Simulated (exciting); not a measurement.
System: diamond-type Si, space group Fd-3m, 2 atoms in the primitive cell.

```
Si
1.0
     3.84928    0.00000    0.00000
     1.92464    3.33357    0.00000
     1.92464    1.11119    3.14292
Si
2
Direct
  0.50000 0.50000 0.50000
  0.75000 0.75000 0.75000
```

Computed with exciting: SOGGA exchange with PBE correlation, all-electron LAPW+lo, shipped species files, valence relativity iora*, no spin polarisation, no spin-orbit coupling, 8×8×8 k mesh, Fermi-Dirac smearing of 0.05 eV.

What does the calculation give for the electronic structure? The path is Γ–X–W–K–Γ–L–U–W–L–K|U–X.

The material is gapped. The gap along this path is 0.41 eV and indirect, from the valence-band top at Γ to the conduction-band bottom between Γ and X; the smallest direct gap is 2.48 eV, at Γ. Three bands meet at the valence-band top at Γ: it is triply degenerate (spin aside). The direct gaps are 3.49 eV at U, 3.49 eV at K and 3.42 eV at X.

LDA, GGA and most meta-GGA functionals understate gaps.

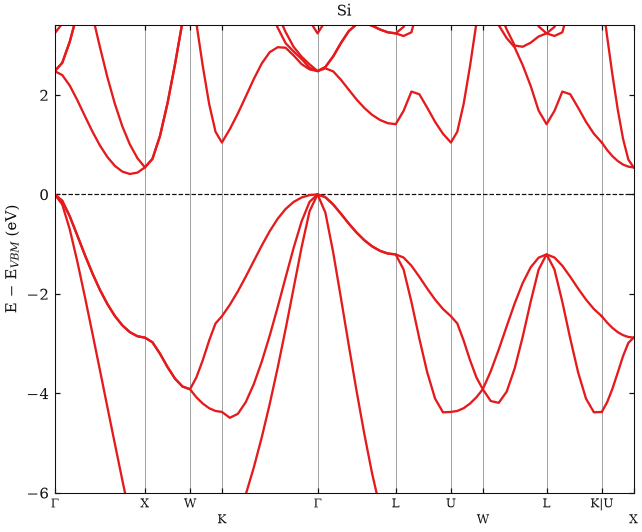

Band structure. Energies are counted from the top of the valence band.

Timing: the exciting run behind this (2 atoms in its input) needed 32 s (wall time) on one thread of AMD EPYC 7R43 (Zen 3). The host was shared, so the time is rough.
